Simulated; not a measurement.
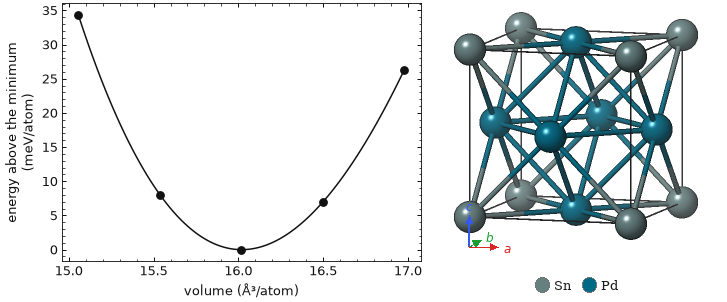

The figure shows the energy above the minimum against volume for SnPd₃, space group Pm-3m (No. 221). The conventional cell is drawn beside the plot.

Structure:
```cif
data_structure
_symmetry_space_group_name_H-M 'P 1'
_symmetry_Int_Tables_number 1
_cell_length_a 4.0015
_cell_length_b 4.0015
_cell_length_c 4.0015
_cell_angle_alpha 90.000
_cell_angle_beta 90.000
_cell_angle_gamma 90.000
_cell_volume 64.07
loop_
_atom_site_label
_atom_site_type_symbol
_atom_site_fract_x
_atom_site_fract_y
_atom_site_fract_z
_atom_site_occupancy
Sn1 Sn 0.00000 0.00000 0.00000 1
Pd1 Pd 0.50000 0.50000 0.00000 1
Pd2 Pd 0.00000 0.50000 0.50000 1
Pd3 Pd 0.50000 0.00000 0.50000 1
```

Calculation: third-order Birch-Murnaghan fit to density functional energies at scaled volumes of the given relaxed cell, shape and atoms relaxed at each volume (as far as symmetry leaves them free); energies count from the fitted minimum; plane waves with PAW datasets, Γ-centred k mesh. Level: r2SCAN, no spin polarisation.

wave cutoff 500 eV; k mesh 10×10×10; occupations Gaussian; smearing width 0.1 eV.

From this curve and the settings, what does the calculation give for the pressure at the same points?

The pressure falls from 12.19 GPa at volume 15.057 Å³/atom to −8.25 GPa at 16.979 Å³/atom, and changes sign near 16.02 Å³/atom.

```tsv
volume (Å³/atom)	pressure (GPa)
15.057	12.19
15.538	5.52
16.018	0.02
16.499	-4.52
16.979	-8.25
```

Wall times with 4 atoms in the input, where recorded: r2SCAN single point (4 runs), 15 to 16 s each; r2SCAN cell relaxation, 83 s. They ran on one thread (processor not recorded). This isn't a like-for-like benchmark. The program was a development build.
